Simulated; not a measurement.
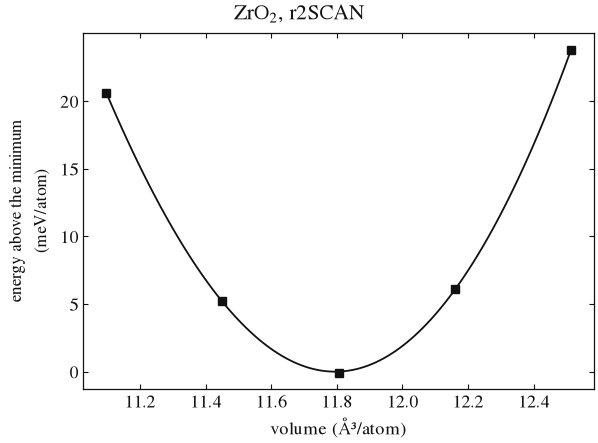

The picture above shows the energy above the minimum against volume for ZrO₂, space group P2_1/c (No. 14).

Structure:
```
Zr O
1.0
     5.15430    0.00000   -0.01129
     0.00000    5.22556    0.00000
    -0.86021    0.00000    5.26165
Zr O
4 8
Direct
  0.27612 0.04213 0.20973
  0.72388 0.54213 0.29027
  0.72388 0.95787 0.79027
  0.27612 0.45787 0.70973
  0.44968 0.75726 0.47779
  0.55032 0.25726 0.02221
  0.55032 0.24274 0.52221
  0.44968 0.74274 0.97779
  0.06878 0.33274 0.34476
  0.93122 0.83274 0.15524
  0.93122 0.66726 0.65524
  0.06878 0.16726 0.84476
```

Calculation: third-order Birch-Murnaghan fit to density functional energies at scaled volumes of the given relaxed cell, shape and atoms relaxed at each volume (as far as symmetry leaves them free); energies count from the fitted minimum; plane waves with PAW datasets, Γ-centred k mesh. Level: r2SCAN, no spin polarisation.

```csv
setting,value
wave cutoff,500 eV
k mesh,6×6×6
occupations,Gaussian
smearing width,0.02 eV
```

From this curve and the settings, what does the calculation give for the pressure and gap on the k mesh at the same points?

The pressure falls from 9.38 GPa at volume 11.097 Å³/atom to −10.19 GPa at 12.514 Å³/atom, and changes sign near 11.81 Å³/atom. The gap on the k mesh stays open and runs from 4.652 eV at volume 11.097 Å³/atom to 4.221 eV at 12.514 Å³/atom, with its least value, 4.156 eV, at 11.806 Å³/atom.

| volume (Å³/atom) | pressure (GPa) | gap on the k mesh (eV) |
| --- | --- | --- |
| 11.097 | 9.38 | 4.652 |
| 11.451 | 4.65 | 4.321 |
| 11.806 | 0.00 | 4.156 |
| 12.160 | −5.54 | 4.178 |
| 12.514 | −10.19 | 4.221 |

Limits of the calculation: pressure derivative unusual.

Wall time of the runs with 12 atoms in the input, where recorded: r2SCAN fixed-volume relaxation (2 runs), 4.7 to 5.5 min each on 4 threads of Intel Xeon at 2.5 GHz (Skylake/Cascade Lake); r2SCAN cell relaxation, 5.3 min on 2 threads of Arm Neoverse V2. Launch command of the longest: `dft run input.yaml --threads 4 --pin off --max-ram 10240MiB --backend cpu --events-out ev --progress --plain --runs-dir out`. The times give a sense of scale, and aren't a controlled comparison. The hosts were shared with other jobs. The program was a development build.
